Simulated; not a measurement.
# Cs (P6_3/mmc): a run that goes wrong, beside a sound one

Two runs on Cs: the first has a flaw, the second is sound.

Program: an electronic-structure code. These are calculated values, not measurements. Logs are shortened: lines on timing, memory, paths and dates and some standing lists are left out, and cuts for length are marked.

### 1 The crystal as given

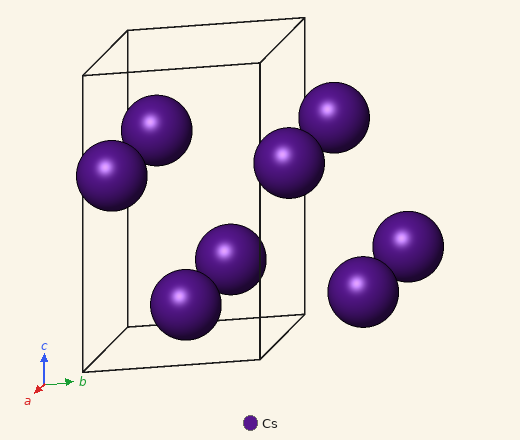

The structure, seen slightly off an axis (caesium purple).

This isn't the form of Cs at room conditions, which is bcc.

### 2 A run with an altered input

input.yaml reads:

```yaml
crystal:
  lattice:
    - [5.5663060538, 0.0, 0.0]
    - [-2.7831530269, 4.8205624479, 0.0]
    - [0.0, 0.0, 9.25847896]
  atoms:
    - { symbol: Cs, position: [0.6666666667, 0.3333333333, 0.75], spin: 2.0 }
    - { symbol: Cs, position: [0.3333333333, 0.6666666667, 0.25] }
hamiltonian:
  xc: pbesol
  pseudopotentials: { kind: paw }
kpoints:
  mp_grid: { grid: [6, 6, 3] }
scf:
  occupations: { method: fermi_dirac, width: 0.05 }
  max_iter: 75
output:
  forces: true
  stress: true
  eigenvalues: true
relax:
  f_tol: 0.01
  max_steps: 40
  cell: { stress_tol: 0.05 }
```

Potentials or basis: built-in PAW.

On the command line:

```bash
$ dft run input.yaml --threads 2 --pin off --max-ram 5632MiB --backend cpu --events-out ev --progress --plain --runs-dir out
```

What it wrote:

```text
Error: inconsistent input (magnetization.spin_polarized): false but per-atom `spin:`, `per_species`, `initial_magnetization`, `magnetic_field`, or `spin_locking` is set
```

Run time: 0.01 s. Hardware: 2 threads of Arm Neoverse V2, shared host; peak memory 0.023 GiB.

The input was rejected before any iteration. What is wrong with the input: a moment without spin polarisation (magnetization = left out; crystal.atoms[0].spin = 2).

### 3 Relaxation of cell and atoms, PBEsol

Edit input.yaml of step 2 so:

```diff
@@ -6,3 +6,3 @@
   atoms:
-    - { symbol: Cs, position: [0.6666666667, 0.3333333333, 0.75], spin: 2.0 }
+    - { symbol: Cs, position: [0.6666666667, 0.3333333333, 0.75] }
     - { symbol: Cs, position: [0.3333333333, 0.6666666667, 0.25] }
@@ -15,3 +15,2 @@
   occupations: { method: fermi_dirac, width: 0.05 }
-  max_iter: 75
 output:
```

Potentials or basis: built-in PAW.

On the command line:

```bash
$ dft run input.yaml --threads 2 --pin off --max-ram 5632MiB --backend cpu --events-out ev --progress --plain --runs-dir out
```

Run time: 9.6 s. Hardware: 2 threads of Arm Neoverse V2, shared host; peak memory 0.41 GiB.

Results (log left out):

```yaml
Free_energy: -11171.5815 eV
Relaxed_volume: 109.90 Å³/atom
Relaxed_cell: a = 5.408 Å, b = 5.408 Å, c = 8.679 Å, α = 90.00°, β = 90.00°, γ = 120.00°
Space_group_after_relaxing_to_0.05_Å: P6_3/mmc (No. 194)
Energy_gained_by_relaxing: 10.1 meV/atom
Ionic_steps: 7
Pressure_after_relaxing: 0.0 GPa
Band_gap_on_the_k_mesh: none (metal or under the smearing width)
```

The path:
```csv
step,energy change (eV),largest force (eV/Å),volume (Å³)
1,0.0000,0.0000,248.43
2,-0.0024,0.0000,246.49
3,-0.0201,0.0000,221.08
4,-0.0201,0.0000,219.87
5,-0.0202,0.0000,219.70
6,-0.0203,0.0000,219.81
7,-0.0203,0.0000,219.81
```

Final structure:
```
Cs
1.0
     5.40777    0.00000    0.00000
    -2.70389    4.68327    0.00000
     0.00000    0.00000    8.67918
Cs
2
Direct
  0.66667 0.33333 0.75000
  0.33333 0.66667 0.25000
```

Levels at points of the mesh, in eV from the Fermi level:
```
            k point  band 6  band 7  band 8  band 9  band 10  band 11  band 12  band 13
 (0.00, 0.00, 0.00)  -10.52  -10.52  -10.51   -1.72    -0.01     0.86     2.40     2.40
(0.00, -0.50, 0.00)  -10.58  -10.56  -10.54   -0.03     0.34     0.79     0.96     1.71
```

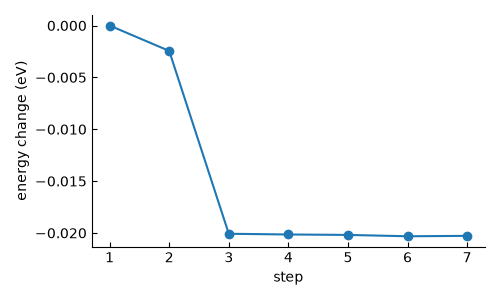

Energy along the run.

Caveat: the plane-wave basis is chosen anew once the cell has moved, so the energies of steps on either side of that aren't comparable; the PAW data sets come from PBE, with cores solved anew for the run's functional, which leaves a small shift of forces and pressure.
